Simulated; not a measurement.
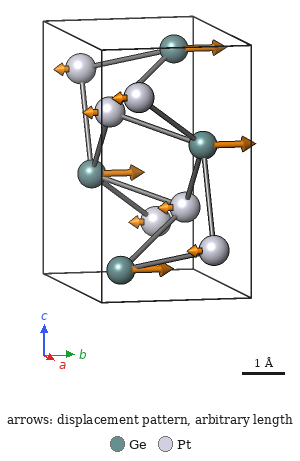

Phonons of a crystal of GePt, at the zone centre. The optical levels lie at 41, 66, 69, 70, 72, 98, 106, 113, 120, 133, 136, 148, 165, 168, 174, 181, 183, 205, 218, 233, 239 cm⁻¹. One mode is drawn. Displacements are drawn as orange arrows; their common scale and sign are arbitrary. A ball-and-stick model of the cell of the calculation, seen slightly off an axis.

All numbers below come from DFT PBE, scalar-relativistic, plane waves, PAW. Settings: plane-wave cutoff 420 eV; k-point mesh 6 × 10 × 6; occupations fermi dirac; smearing width 0.15 eV; no spin polarisation.

The frequencies depend somewhat on the k-mesh and the smearing.

Which of these frequencies is the drawn mode's?

Answer. The level at 168 cm⁻¹. This is the B₂u mode, optical level 14 of 21, counted from below, infrared-active by symmetry. The Ge sublattice moves against the Pt sublattice, along b; the kinetic energy is shared as Ge 73 %, Pt 27 %. In this calculation the crystal has no gap, so free carriers would screen its infrared response.

Run time: the PBE phonon run behind this took 43 min on one thread of Intel Xeon 6975P-C (Granite Rapids), with a peak memory of 2.2 GiB. Command: `dft run input.yaml --threads 1 --pin off --max-ram 2560MiB --backend cpu --events-out ev --progress --plain --runs-dir out`. The host was shared with other jobs. The program was a development build.
